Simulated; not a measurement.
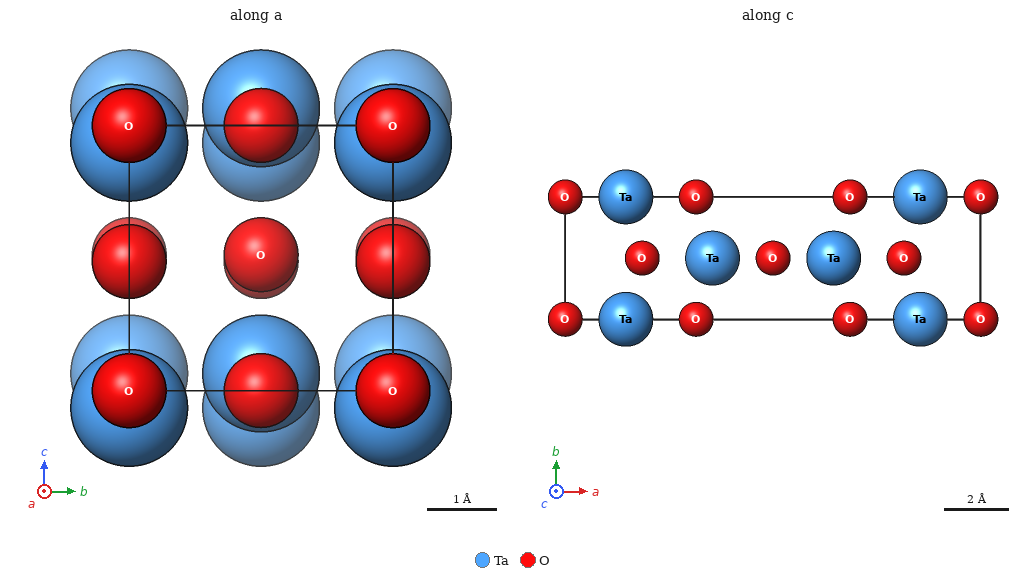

Shown here is a spheres-only view of the crystal, taken along the a axis and along the c axis. The conventional unit cell is outlined; an atom on or near a face, edge or corner is repeated at each equivalent position.

Ta2O5, space group C2/m (No. 12), a = 13.03 Å, b = 3.84 Å, c = 3.86 Å, α = 90.00°, β = 90.00°, γ = 90.00°.

Setup: unnamed code, DFT r2SCAN, scalar-relativistic, plane waves, PAW; plane-wave cutoff 500 eV, k-points about 0.28 Å⁻¹ apart, Gaussian smearing of 0.05 eV, no spin polarisation.

> Does it come out as a metal, or with a gap?

An insulator at this level, with a gap of 3.52 eV on the k-mesh (the true edges may lie between mesh points, so the gap can be somewhat smaller).

> Give the pressure and its sign.

The computed pressure is 5.4 GPa (compressed: it would expand). The stress isn't hydrostatic: its largest component is 23.1 GPa in size.

It goes back to a structure listed in the Materials Project. The cell was then strained or its atoms displaced on purpose. A calculation with the program used it as input.

At this level of theory the run's own cell isn't at rest (compressed, at 5 GPa and force components up to 3.0 eV/Å), so its distances can differ from those at equilibrium, the more so the softer the solid.

The r2SCAN single point behind this (7 atoms in its input) took 7.6 s of wall time on 2 threads of Intel Xeon 6975P-C (Granite Rapids), with a peak memory of 0.73 GiB. Launch command: `dft run input.yaml --threads 2 --pin off --max-ram 5120MiB --backend cpu --events-out ev --progress --plain --runs-dir out`. The host was shared with other jobs. The program was a development build.
